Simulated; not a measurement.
**Geometry relaxation, with input and output: W**

W (interface cell, 36 atoms in the cell), computed with DFT PBE, scalar-relativistic, plane waves, PAW.

The structure derives from an entry of the Crystallography Open Database. The run did not end well. It belongs to a series of runs on one base structure; here: symmetric tilt boundary Sigma 9 (2 2 1), mirror between planes, shift [0, 0.5].

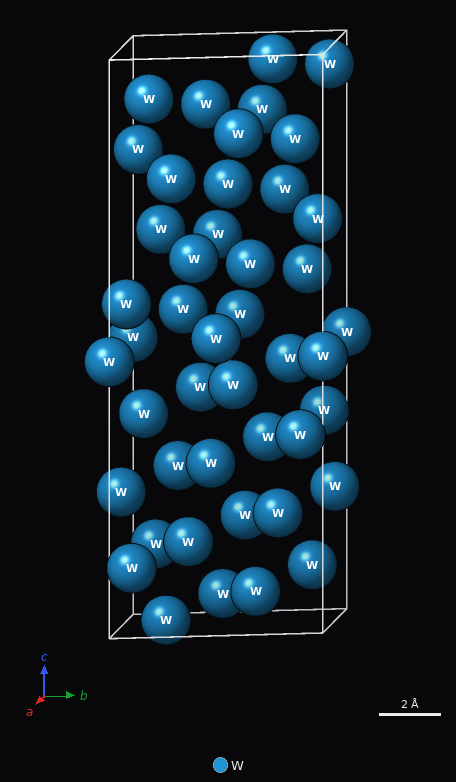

Fig. 1: The starting structure (spheres-only view of the cell of the calculation, seen slightly off an axis). An atom can appear more than once, as a periodic image.

### Input
```yaml
crystal:
  lattice:
    - [4.5022272031, 0.0, 0.0]
    - [-2.2511136016, 6.7533408047, 0.0]
    - [0.0, 0.0, 19.4013323147]
  atoms:
    - { symbol: W, position: [0.2222222222, 0.4444444444, 0.040912988] }
    - { symbol: W, position: [0.4444444444, 0.8888888889, 0.095609496] }
    - { symbol: W, position: [0.6666666667, 0.3333333333, 0.150306004] }
    - { symbol: W, position: [0.8888888889, 0.7777777778, 0.2050025121] }
    - { symbol: W, position: [0.1111111111, 0.2222222222, 0.2596990201] }
    - { symbol: W, position: [0.3333333333, 0.6666666667, 0.3143955281] }
    - { symbol: W, position: [0.5555555556, 0.1111111111, 0.3690920361] }
    - { symbol: W, position: [0.7777777778, 0.5555555556, 0.4237885442] }
    - { symbol: W, position: [0.6111111111, 0.2222222222, 0.013564734] }
    - { symbol: W, position: [0.8333333333, 0.6666666667, 0.068261242] }
    - { symbol: W, position: [0.0555555556, 0.1111111111, 0.12295775] }
    - { symbol: W, position: [0.2777777778, 0.5555555556, 0.1776542581] }
    - { symbol: W, position: [0.5, 0.0, 0.2323507661] }
    - { symbol: W, position: [0.7222222222, 0.4444444444, 0.2870472741] }
    - { symbol: W, position: [0.9444444444, 0.8888888889, 0.3417437821] }
    - { symbol: W, position: [0.1666666667, 0.3333333333, 0.3964402901] }
    - { symbol: W, position: [0.3888888889, 0.7777777778, 0.4511367982] }
    - { symbol: W, position: [0.0, 0.0, 0.4784850522] }
    - { symbol: W, position: [0.2222222222, 0.9444444444, 0.9513555842] }
    - { symbol: W, position: [0.4444444444, 0.3888888889, 0.8966590762] }
    - { symbol: W, position: [0.6666666667, 0.8333333333, 0.8419625682] }
    - { symbol: W, position: [0.8888888889, 0.2777777778, 0.7872660601] }
    - { symbol: W, position: [0.1111111111, 0.7222222222, 0.7325695521] }
    - { symbol: W, position: [0.3333333333, 0.1666666667, 0.6778730441] }
    - { symbol: W, position: [0.5555555556, 0.6111111111, 0.6231765361] }
    - { symbol: W, position: [0.7777777778, 0.0555555556, 0.568480028] }
    - { symbol: W, position: [0.6111111111, 0.7222222222, 0.9787038382] }
    - { symbol: W, position: [0.8333333333, 0.1666666667, 0.9240073302] }
    - { symbol: W, position: [0.0555555556, 0.6111111111, 0.8693108222] }
    - { symbol: W, position: [0.2777777778, 0.0555555556, 0.8146143141] }
    - { symbol: W, position: [0.5, 0.5, 0.7599178061] }
    - { symbol: W, position: [0.7222222222, 0.9444444444, 0.7052212981] }
    - { symbol: W, position: [0.9444444444, 0.3888888889, 0.6505247901] }
    - { symbol: W, position: [0.1666666667, 0.8333333333, 0.5958282821] }
    - { symbol: W, position: [0.3888888889, 0.2777777778, 0.541131774] }
    - { symbol: W, position: [0.0, 0.5, 0.51378352] }
basis:
  ecutwfc: 420
kpoints:
  mp_grid: { grid: [8, 8, 2] }
hamiltonian:
  xc: pbe
scf:
  occupations: { method: gaussian, width: 0.1 }
output:
  forces: true
  stress: true
  eigenvalues: true
  populations: true
  write_density: true
  write_potential: true
  elf: true
  volumetric_format: npy
relax:
  adjacent_minimum: "off"
  f_tol: 0.02
  max_steps: 60
  cell: { fix: [a, b, alpha, beta, gamma], stress_tol: 0.1 }
```

Launched with:
```bash
dft run input.yaml --threads 4 --pin off --max-ram 11264MiB --backend cpu --events-out ev --progress --plain --runs-dir out
```

### Log
```
Engine: dft, aarch64-unknown-linux-gnu
Pseudopotentials: kind: paw
Pseudopotential: W, paw, valence charge 14, recommended cutoff 420 eV (normal), W.paw
Functional definition: PBE
  parameter kappa = 0.804
  parameter beta = 0.06672455060314922
  exchange = pbe_x(kappa = kappa, mu = beta*pi^2/3)
  correlation = pbe_c(beta = beta)
Crystal: 36 atoms, lattice volume = 589.899 Å³
Basis set: ecut = 420 eV, 11537 PW (Γ), exchange–correlation on 64×96×270 points (8 copies of the dense FFT grid, shifted against one another)
Bands: 303, of which v1, the nominal top of the filled ones, is band 252 counted from 1 (251 counted from 0)
Symmetry: 2 space group operations
Space group: Pc (ITA 7), of the structure as read, at distance tolerance 8.4e-5 Å
k-points: 68 of 128 (time reversal used)
Non-local potential: W, projectors of the file, l = 0: 3, l = 1: 2, l = 2: 2, l = 3: 1
PAW form: soft (Blöchl's): semilocal exchange-correlation on the pseudo side does not see the compensation charge
PAW one-centre angular grid: W, 590 points (default); XC on 64 Gauss nodes
Initial density: superposition of atomic densities (neutral atoms: chi_scale 0, normalization atom), corrected by the library's trained network
Initial wavefunctions: pseudopotential atomic-orbital guess
Functional: x = pbe(κ = 0.804, μ = 0.2195149727645171), c = pbe(β = 0.06672455060314922)
SCF iter   1: F=—  HF=-373834.524291 eV  |F-HF|=—  |Δ(HF+E_count)|=         —  Δρ=6.69e-3  dr2=5.18e-1  ethr=1.77e-3  ⟨swp⟩=4.1  Hψ=75803  notcnv=0
preconditioner: auto → Kerker (q_TF=auto, 2.658 Å⁻¹)  [metal: Δε(μ)=0.001 eV  Ē_g=4.953 eV  σ=0.100 eV  W_gap=0.00  n_scr=164 (ndim 8)  ℏωp=22.5 eV  f_vac=0.000  D(μ)=21.53/eV (n_scr^D=162)]
SCF iter   2: F=—  HF=-373834.484342 eV  |F-HF|=—  |Δ(HF+E_count)|=   3.99e-2  Δρ=3.74e-3  dr2=1.70e-1  ethr=1.03e-4  ⟨swp⟩=1.0  Hψ=23732  notcnv=0  defer=3
SCF iter   3: F=—  HF=-373834.468552 eV  |F-HF|=—  |Δ(HF+E_count)|=   1.58e-2  Δρ=4.11e-4  dr2=1.76e-3  ethr=3.37e-5  ⟨swp⟩=2.0  Hψ=23181  notcnv=0  defer=3
SCF iter   4: F=—  HF=-373834.468345 eV  |F-HF|=—  |Δ(HF+E_count)|=   2.06e-4  Δρ=7.90e-5  dr2=9.71e-5  ethr=3.50e-7  ⟨swp⟩=2.0  Hψ=25314  notcnv=0  defer=3
SCF iter   5: F=—  HF=-373834.469457 eV  |F-HF|=—  |Δ(HF+E_count)|=   1.11e-3  Δρ=1.92e-5  dr2=3.38e-6  ethr=1.93e-8  ⟨swp⟩=2.0  Hψ=24038  notcnv=0  defer=3
SCF iter   6: F=—  HF=-373834.469456 eV  |F-HF|=—  |Δ(HF+E_count)|=   3.19e-7  Δρ=3.81e-6  dr2=1.88e-7  ethr=6.71e-10  ⟨swp⟩=2.0  Hψ=26288  notcnv=0  defer=3
SCF iter   7: F=-373834.469456 eV  HF=-373834.469456 eV  |F-HF|=4.77e-9  |Δ(HF+E_count)|=   1.12e-8  Δρ=7.82e-7  dr2=7.63e-9  ethr=1.98e-11  ⟨swp⟩=13.4  Hψ=139294  notcnv=0
SCF 1 converged in 7 iterations: F = -373834.469456 eV  dr2 = 7.63e-9
  greatest PAW one-centre occupation: 1.000 electrons in one spin orbital (limit 2), on the W atom at site 24 (counted from 0), in its partial waves of l = 0
relax step   1: F+E_penalty+E_count = -373834.46945641 eV  Δ(F+E_penalty+E_count) = +0.000e0 eV  max|allowed force component| = 9.594e0 eV/Å  Δτ_max = 0.0000 Å  P = +9.462 GPa  Ω = 589.899 Å³  fix = [a, b, alpha, beta, gamma]  reactions: a +9.563, b +3.724 GPa; gamma -1.467 GPa/rad  (7 SCF iters, dr2 threshold 1.00e-7 eV, accepted)
Crystal: 36 atoms, lattice volume = 596.966 Å³
Basis set: ecut = 420 eV, 11681 PW (Γ), exchange–correlation on 64×96×270 points (8 copies of the dense FFT grid, shifted against one another)
Initial density: handed on by an earlier stage of this run
Initial wavefunctions: those handed on with the density
iter 1 solved again at ethr=1.62e-3 eV; its pass at ethr=3.10e-3 eV (dr2=8.19e0 eV) is discarded
SCF iter   1: F=—  HF=-373842.811988 eV  |F-HF|=—  |Δ(HF+E_count)|=         —  Δρ=2.14e-2  dr2=7.60e0  ethr=1.62e-3  ⟨swp⟩=1.0  Hψ=99718  notcnv=0
preconditioner: auto → Kerker (q_TF=auto, 2.652 Å⁻¹)  [metal: Δε(μ)=0.008 eV  Ē_g=4.863 eV  σ=0.100 eV  W_gap=0.04  n_scr=164 (ndim 8)  ℏωp=22.3 eV  f_vac=0.000  D(μ)=23.71/eV (n_scr^D=176)]
SCF iter   2: F=—  HF=-373842.168732 eV  |F-HF|=—  |Δ(HF+E_count)|=   6.43e-1  Δρ=1.12e-2  dr2=2.07e0  ethr=1.51e-3  ⟨swp⟩=1.0  Hψ=20606  notcnv=0
SCF iter   3: F=—  HF=-373841.898015 eV  |F-HF|=—  |Δ(HF+E_count)|=   2.71e-1  Δρ=1.44e-3  dr2=2.98e-2  ethr=4.11e-4  ⟨swp⟩=2.2  Hψ=28762  notcnv=0  defer=1
SCF iter   4: F=—  HF=-373841.892975 eV  |F-HF|=—  |Δ(HF+E_count)|=   5.04e-3  Δρ=3.14e-4  dr2=6.70e-4  ethr=5.91e-6  ⟨swp⟩=2.0  Hψ=28623  notcnv=0  defer=7
SCF iter   5: F=—  HF=-373841.893980 eV  |F-HF|=—  |Δ(HF+E_count)|=   1.01e-3  Δρ=4.98e-5  dr2=3.43e-5  ethr=1.33e-7  ⟨swp⟩=2.0  Hψ=27923  notcnv=0  defer=12
SCF iter   6: F=-373841.893974 eV  HF=-373841.893976 eV  |F-HF|=1.80e-6  |Δ(HF+E_count)|=   3.76e-6  Δρ=1.18e-5  dr2=2.34e-6  ethr=7.14e-10  ⟨swp⟩=16.3  Hψ=189915  notcnv=0
SCF 2 converged in 6 iterations: F = -373841.893974 eV  dr2 = 2.34e-6
  greatest PAW one-centre occupation: 1.000 electrons in one spin orbital (limit 2), on the W atom at site 33 (counted from 0), in its partial waves of l = 0
relax step   2: F+E_penalty+E_count = -373841.89397438 eV  Δ(F+E_penalty+E_count) = -7.425e0 eV  max|allowed force component| = 1.037e0 eV/Å  Δτ_max = 0.1949 Å  P = +1.574 GPa  Ω = 596.966 Å³  energy of the carried Pulay correction = -3.143e-3 eV  fix = [a, b, alpha, beta, gamma]  reactions: a +2.685, b -0.642 GPa; gamma -0.510 GPa/rad  (6 SCF iters, dr2 threshold 3.60e-6 eV, accepted)
Crystal: 36 atoms, lattice volume = 620.785 Å³
Basis set: ecut = 420 eV, 12093 PW (Γ), exchange–correlation on 64×96×270 points (8 copies of the dense FFT grid, shifted against one another)
iter 1 solved again at ethr=2.95e-3 eV; its pass at ethr=3.10e-3 eV (dr2=1.49e1 eV) is discarded
SCF iter   1: F=—  HF=-373841.047940 eV  |F-HF|=—  |Δ(HF+E_count)|=         —  Δρ=2.43e-2  dr2=1.48e1  ethr=2.95e-3  ⟨swp⟩=1.0  Hψ=115739  notcnv=0
preconditioner: auto → Kerker (q_TF=auto, 2.635 Å⁻¹)  [metal: Δε(μ)=0.004 eV  Ē_g=4.711 eV  σ=0.100 eV  W_gap=0.02  n_scr=180 (ndim 8)  ℏωp=21.9 eV  f_vac=0.000  D(μ)=24.72/eV (n_scr^D=180)]
SCF iter   2: F=—  HF=-373840.519218 eV  |F-HF|=—  |Δ(HF+E_count)|=   5.29e-1  Δρ=1.38e-2  dr2=5.00e0  ethr=2.93e-3  ⟨swp⟩=1.0  Hψ=20604  notcnv=0
SCF iter   3: F=—  HF=-373840.258395 eV  |F-HF|=—  |Δ(HF+E_count)|=   2.61e-1  Δρ=1.55e-3  dr2=5.39e-2  ethr=9.92e-4  ⟨swp⟩=2.5  Hψ=31208  notcnv=0  defer=40
SCF iter   4: F=—  HF=-373840.255817 eV  |F-HF|=—  |Δ(HF+E_count)|=   2.58e-3  Δρ=3.88e-4  dr2=1.44e-3  ethr=1.07e-5  ⟨swp⟩=2.0  Hψ=25480  notcnv=0  defer=60
SCF iter   5: F=—  HF=-373840.256719 eV  |F-HF|=—  |Δ(HF+E_count)|=   9.02e-4  Δρ=8.03e-5  dr2=1.50e-4  ethr=2.86e-7  ⟨swp⟩=2.0  Hψ=25747  notcnv=0  defer=62
SCF iter   6: F=—  HF=-373840.256708 eV  |F-HF|=—  |Δ(HF+E_count)|=   1.11e-5  Δρ=2.21e-5  dr2=5.39e-6  ethr=2.98e-8  ⟨swp⟩=2.0  Hψ=23641  notcnv=0  defer=62
```

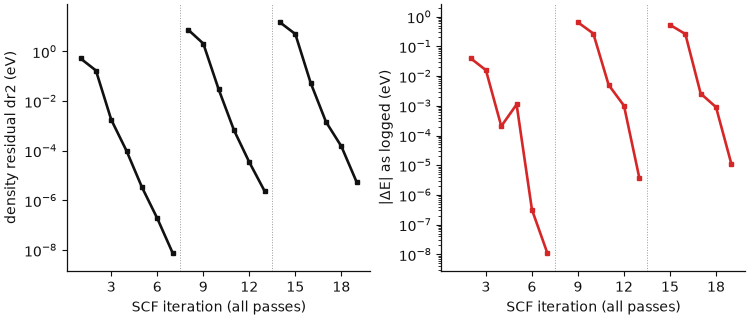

Fig. 2: Convergence of the self-consistent field: density residual dr2 and size of the energy change against the SCF iteration. Dotted lines part the SCF passes that the log prints in full.

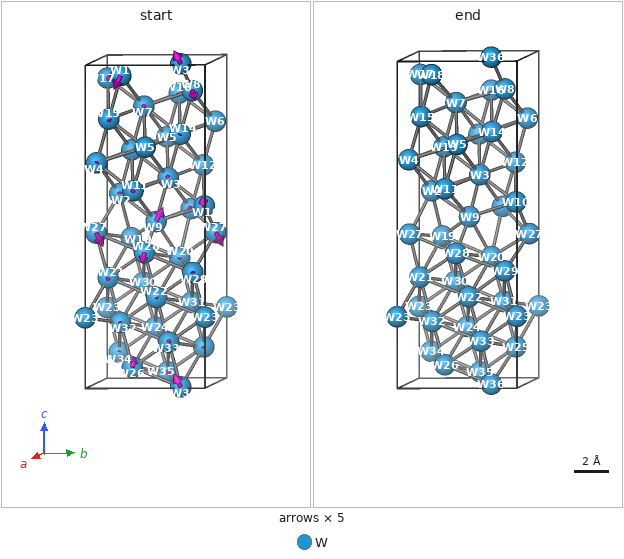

Fig. 3: Before (left) and after (right) the relaxation, at one scale (ball-and-stick view of the cell of the calculation (origin shifted), seen slightly off an axis). The pink arrows give the displacements (without the part carried along by the change of the cell), magnified 5 times. The run was cut off at its time limit before it had confirmed the relaxation, so the last structure need not be the relaxed one. Over 1 geometry step the energy falls by 206 meV per atom. Largest force component: 9.6 eV/Å at the start, 1 eV/Å at the end. Pressure: 9.46 GPa at the start and 1.57 GPa at the end. The largest moves relative to the cell, 0.20 Å, are those of W9 and W27. Cell: a stays at 4.502 Å, b stays at 7.119 Å, c 19.401 → 19.634 Å (+1.2 %). Volume +1.2 %. Among the contacts that change: W10–W27 2.104 → 2.450 Å, W18–W26 2.111 → 2.448 Å, W17–W36 2.503 → 2.679 Å, W2–W27 2.771 → 2.914 Å. (Atoms are counted from 1 in the order of the input.)

### Trajectory as extended XYZ (Å, eV, eV/Å), 2 frames, from step=1 to step=2
```
36
Lattice="4.5022 0.0000 0.0000 -2.2511 6.7533 0.0000 0.0000 0.0000 19.4013" Properties=species:S:1:pos:R:3:forces:R:3 step=1 energy=-373834.46946 pressure_GPa=9.46
W     0.0000    3.0015    0.7938   -0.8703  -2.0286   0.3387
W     0.0000    6.0030    1.8550   -0.0527   0.0227   0.6300
W     2.2511    2.2511    2.9161   -0.0434  -0.3661   0.5471
W     2.2511    5.2526    3.9773    0.0771   0.1777   0.3162
W     0.0000    1.5007    5.0385   -0.0151  -0.1352  -0.1132
W     0.0000    4.5022    6.0997   -0.0573  -0.0211   0.0444
W     2.2511    0.7504    7.1609    0.2060   0.0781   0.4174
W     2.2511    3.7519    8.2221   -4.9252   1.2913  -7.7650
W     2.2511    1.5007    0.2632   -3.9160   3.5485   9.5943
W     2.2511    4.5022    1.3244    5.0766  -1.3421   7.9642
W     0.0000    0.7504    2.3855   -0.2059  -0.0821  -0.4184
W     0.0000    3.7519    3.4467    0.0521   0.0191  -0.0421
W     2.2511    0.0000    4.5079    0.0148   0.1361   0.1141
W     2.2511    3.0015    5.5691   -0.0775  -0.1759  -0.3101
W     2.2511    6.0030    6.6303    0.0458   0.3649  -0.5487
W     0.0000    2.2511    7.6915    0.0403  -0.0108  -0.5756
W     0.0000    5.2526    8.7527    0.8532   1.9953  -0.2999
W     0.0000    0.0000    9.2832    3.7975  -3.4717  -9.3389
W    -1.1256    6.3782   18.4576   -0.8703  -2.0286  -0.3387
W     1.1256    2.6263   17.3964   -0.0527   0.0227  -0.6300
W     1.1256    5.6278   16.3352   -0.0434  -0.3661  -0.5471
W     3.3767    1.8759   15.2740    0.0771   0.1777  -0.3162
W    -1.1256    4.8774   14.2128   -0.0151  -0.1352   0.1132
W     1.1256    1.1256   13.1516   -0.0573  -0.0211  -0.0444
W     1.1256    4.1270   12.0905    0.2060   0.0781  -0.4174
W     3.3767    0.3752   11.0293   -4.9252   1.2913   7.7650
W     1.1256    4.8774   18.9882   -3.9160   3.5485  -9.5943
W     3.3767    1.1256   17.9270    5.0766  -1.3421  -7.9642
W    -1.1256    4.1270   16.8658   -0.2059  -0.0821   0.4184
W     1.1256    0.3752   15.8046    0.0521   0.0191   0.0421
W     1.1256    3.3767   14.7434    0.0148   0.1361  -0.1141
W     1.1256    6.3782   13.6822   -0.0775  -0.1759   0.3101
W     3.3767    2.6263   12.6210    0.0458   0.3649   0.5487
W    -1.1256    5.6278   11.5599    0.0403  -0.0108   0.5756
W     1.1256    1.8759   10.4987    0.8532   1.9953   0.2999
W    -1.1256    3.3767    9.9681    3.7975  -3.4717   9.3389
36
Lattice="4.5022 0.0000 0.0000 -2.2511 6.7533 0.0000 0.0000 0.0000 19.6338" Properties=species:S:1:pos:R:3:forces:R:3 step=2 energy=-373841.89397 pressure_GPa=1.57
W    -0.0187    2.9493    0.8024   -0.1147  -0.1221  -0.0246
W     0.0062    6.0014    1.9065    0.2510  -0.1103  -0.0437
W     2.2486    2.2332    2.9913   -0.1398  -0.0127   0.8064
W     2.2554    5.2626    4.0451    0.0273  -0.0047   0.1583
W    -0.0010    1.4956    5.0892   -0.0043   0.1644   0.0546
W    -0.0030    4.5026    6.1735   -0.1978   0.0949  -0.1879
W     2.2603    0.7567    7.2616    0.1006   0.0619  -0.0105
W     2.1825    3.7619    8.1978   -0.2658   0.0479  -1.0367
W     2.2039    1.5785    0.4407   -0.3046   0.4848   0.9869
W     2.3219    4.4914    1.4663    0.2344  -0.0369   0.9995
W    -0.0092    0.7439    2.3992   -0.1044  -0.0651   0.0235
W     0.0027    3.7514    3.4876    0.2066  -0.0972   0.2042
W     2.2521    0.0052    4.5718    0.0048  -0.1647  -0.0430
W     2.2468    2.9916    5.6162   -0.0271   0.0039  -0.1452
W     2.2537    6.0208    6.6700    0.1363   0.0157  -0.7734
W    -0.0064    2.2529    7.7565   -0.2403   0.1066   0.0418
W     0.0186    5.3046    8.8596    0.1097   0.1289   0.0331
W     0.0455   -0.0768    9.2248    0.3281  -0.4952  -1.0310
W    -1.1442    6.3260   18.6796   -0.1147  -0.1221   0.0246
W     1.1318    2.6247   17.5755    0.2510  -0.1103   0.0437
W     1.1230    5.6099   16.4907   -0.1398  -0.0127  -0.8064
W     3.3809    1.8859   15.4368    0.0273  -0.0047  -0.1583
W    -1.1266    4.8723   14.3928   -0.0043   0.1644  -0.0546
W     1.1226    1.1259   13.3084   -0.1978   0.0949   0.1879
W     1.1348    4.1334   12.2203    0.1006   0.0619   0.0105
W     3.3081    0.3852   11.2841   -0.2658   0.0479   1.0367
W     1.0784    4.9552   19.0412   -0.3046   0.4848  -0.9869
W     3.4474    1.1148   18.0156    0.2344  -0.0369  -0.9995
W    -1.1348    4.1205   17.0827   -0.1044  -0.0651  -0.0235
W     1.1283    0.3747   15.9944    0.2066  -0.0972  -0.2042
W     1.1266    3.3819   14.9101    0.0048  -0.1647   0.0430
W     1.1212    6.3683   13.8658   -0.0271   0.0039   0.1452
W     3.3793    2.6441   12.8120    0.1363   0.0157   0.7734
W    -1.1319    5.6296   11.7255   -0.2403   0.1066  -0.0418
W     1.1441    1.9279   10.6224    0.1097   0.1289  -0.0331
W    -1.0801    3.2999   10.2571    0.3281  -0.4952   1.0310
```

### What the run reported

- outcome: stopped at the time limit
- hardware: 4 threads of Arm Neoverse V1, 24 GiB of memory available, shared host
- wall time: 51 min (CPU time 3.4 h)
- peak memory: 8.9 GiB

### What went wrong

The run was cut off by its time limit, so the output is incomplete.
